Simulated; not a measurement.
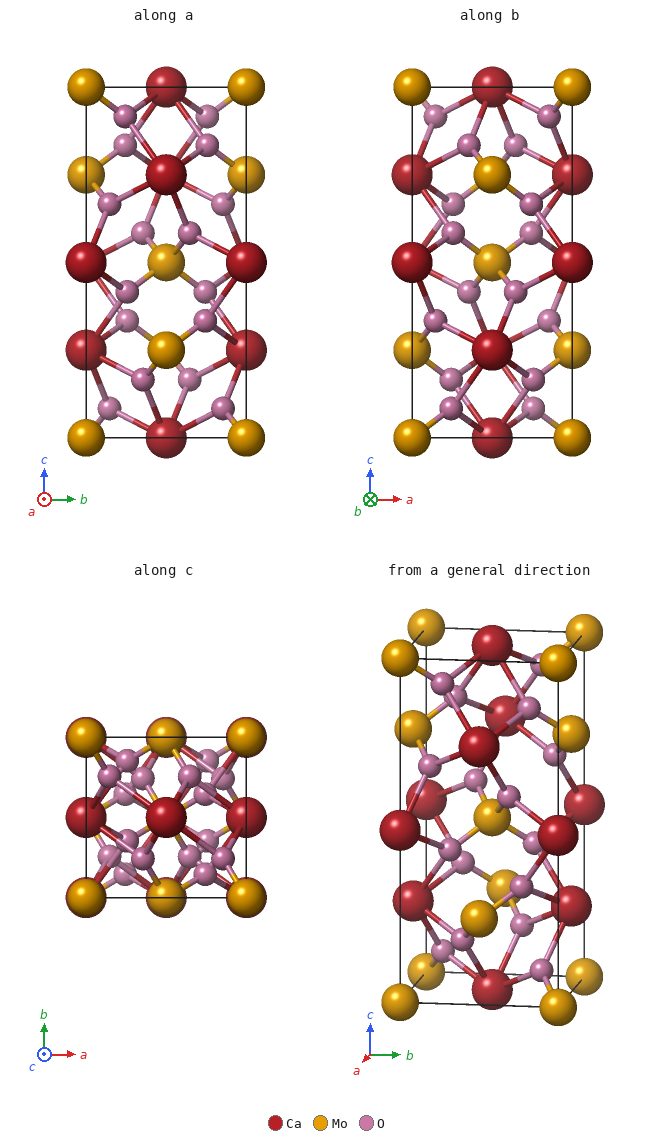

Crystal structure, ball-and-stick style, seen along the a axis, along the b axis, along the c axis and from a general direction. The conventional unit cell is outlined; an atom on or near a face, edge or corner is repeated at each equivalent position.

Cell constants: a = 5.29 Å, b = 5.29 Å, c = 11.57 Å, α = 90.00°, β = 90.00°, γ = 90.00°.

Sticks join Ca–O up to 3.12 Å, Mo–O up to 2.25 Å (cut-off distances).

Which compound is drawn?

Answer. CaMoO4. The cell holds 4 Ca, 4 Mo, 16 O, counting shared atoms by their share.

Which Bravais lattice does it have?

Answer. Body-centred tetragonal.

What are the neighbours of Mo?

Answer. Four O in a tetrahedral arrangement at about 1.8 Å.

Describe the bonded network.

Answer. With all bonds counted the structure is a three-dimensional framework. Leaving out the bonds to Ca, what remains is separate MoO4 groups.

The model was built from a structure listed in the Materials Project. Earlier steps of the study may have refined or changed the cell and positions. A calculation with the program used it as input.

A run of the calculation behind this (12 atoms in its input) took 8.2 s on 8 threads of Arm Neoverse V1, with a peak memory of 0.88 GiB. Launch command: `dft run input.yaml --threads 8 --pin off --max-ram 14336MiB --backend cpu --events-out ev --progress --plain --runs-dir out`. The host was shared, so the time is rough. The program was a development build.
